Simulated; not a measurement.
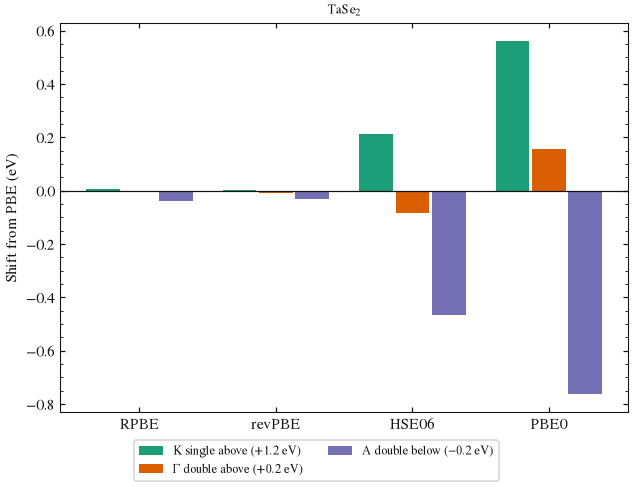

Levels near the Fermi level of CdI2-type TaSe$_{2}$, space group P-3m1, 3 atoms in the cell (a = 3.510 Å, c = 6.600 Å (hexagonal axes)), a metal, by five methods on one cell, as shifts from PBE. Each level is counted from the Fermi level of its run and named by k point, degeneracy (spin aside) and side; the legend gives its PBE energy.

**Which method departs most from PBE, and how?**

PBE0: it moves K single above by +0.56 eV, Γ double above by +0.15 eV and A double below by −0.76 eV.

```
method  K single above (eV)  Γ double above (eV)  A double below (eV)
   PBE                 1.25                 0.16                −0.22
  RPBE                 1.25                 0.16                −0.26
revPBE                 1.25                 0.16                −0.25
 HSE06                 1.46                 0.08                −0.69
  PBE0                 1.81                 0.32                −0.98
```

Settings. PBE: built-in PAW, 9×9×4 k mesh, 420 eV cutoff, Gaussian smearing of 0.011 eV. RPBE: built-in PAW, 9×9×4 k mesh, 420 eV cutoff, Fermi-Dirac smearing of 0.05 eV. revPBE: built-in PAW, 9×9×4 k mesh, 420 eV cutoff, Fermi-Dirac smearing of 0.05 eV. HSE06: built-in PAW, 6×6×4 k mesh, 420 eV cutoff, Fermi-Dirac smearing of 0.05 eV. PBE0: built-in PAW, 6×6×4 k mesh, 420 eV cutoff, Fermi-Dirac smearing of 0.05 eV. No run carries moments or holds spin-orbit coupling.

An odd number of electrons without spin polarisation forces a metal. Spin-orbit coupling is left out, which matters for Ta and Se. The cell is a database's computed one. RPBE, revPBE, HSE06 and PBE0: the PAW data sets were made with another functional. HSE06 and PBE0: the k mesh is thin for exact exchange. revPBE: this functional lacks dispersion, which binds the layers, so the pressure across them comes out too large. PBE0: unscreened exact exchange wrongly thins out the states at the Fermi level of a metal. The meshes or smearings differ, which moves the Fermi levels.

Wall time of the runs with 3 atoms in the input: revPBE single point, 1.8 s on 2 threads; RPBE band structure, 5.5 s on 2 threads; PBE single point, 6.5 s on 2 threads; PBE0 single point, 54 s on one NVIDIA H100 GPU, with 2 threads; HSE06 band structure, 61 s on one NVIDIA H100 GPU, with 2 threads. They ran on 2 threads of various AMD EPYC, Arm Neoverse and Intel Xeon processors, plus one NVIDIA H100 GPU for 2 of the runs. This isn't a like-for-like benchmark. The hosts were shared with other jobs. The program was a development build.
